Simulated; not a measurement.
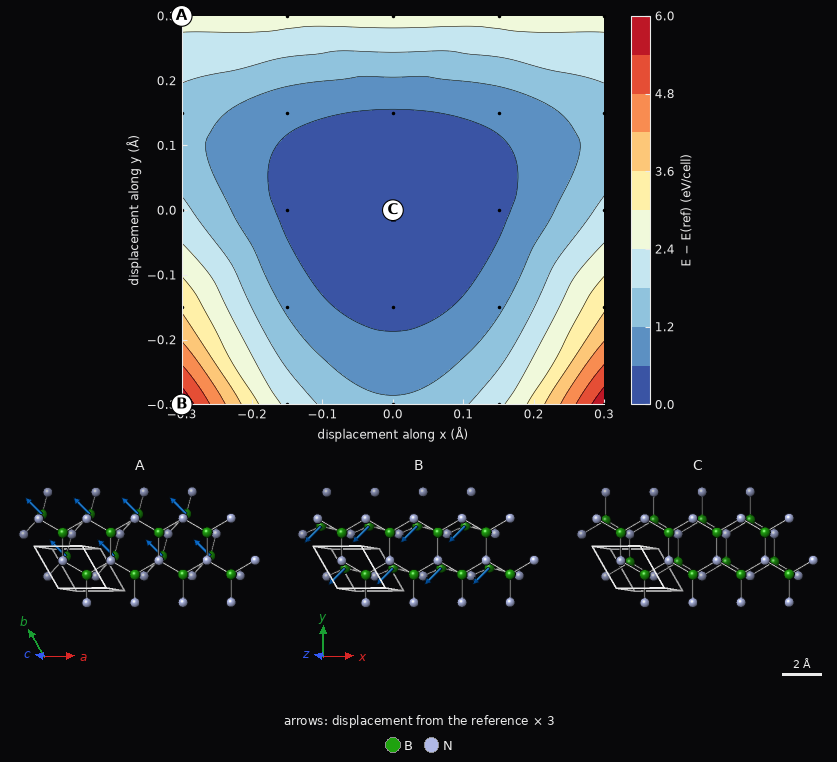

A scan of solid BN (P6_3/mmc): a B atom (one in each cell of 4 atoms) is moved over the plane of the Cartesian directions x and y, all else fixed. The map is interpolated between the computed points (dots). The lettered frames are marked on it. The picture is a ball-and-stick view of the cell of the calculation, repeated 4 × 2 × 1 with one cell outlined, seen nearly along the normal of the scanned plane. Blue arrows: displacements from the reference.

Theory: DFT r2SCAN, scalar-relativistic, plane waves, PAW. Set-up: plane-wave cutoff 500 eV; k-point mesh 12 × 12 × 4; occupations gaussian; smearing width 0.05 eV; no spin polarisation. Energies (free energies at the smearing named) are counted from the cell as listed in its source, which wasn't relaxed.

> Where is the lowest point of the map, and what else does it tell?

In pairs of (displacement along x (Å); displacement along y (Å)): the lowest computed point lies at (0.00, 0.00) (0.00 eV/cell), the highest at (−0.30, −0.30), (0.30, −0.30) (5.84 eV/cell). The frames lie at A (−0.30, 0.30): 2.59 eV/cell, B (−0.30, −0.30): 5.84 eV/cell, C (0.00, 0.00): 0.00 eV/cell.

Limits of the set-up: layers or molecules are held without a dispersion correction, so any spacing between them is unreliable.

Timing: 15 of the runs behind this (r2SCAN single point; inputs of 4 atoms) took 8.9 to 66 s of wall time each (median 45 s), on one thread of Intel Xeon at 2.5 GHz (Skylake/Cascade Lake). Launch command: `dft run input.yaml --threads 1 --pin off --max-ram 2560MiB --backend cpu --events-out ev --progress --plain --runs-dir out`. The hosts were shared, and the program was a development build.
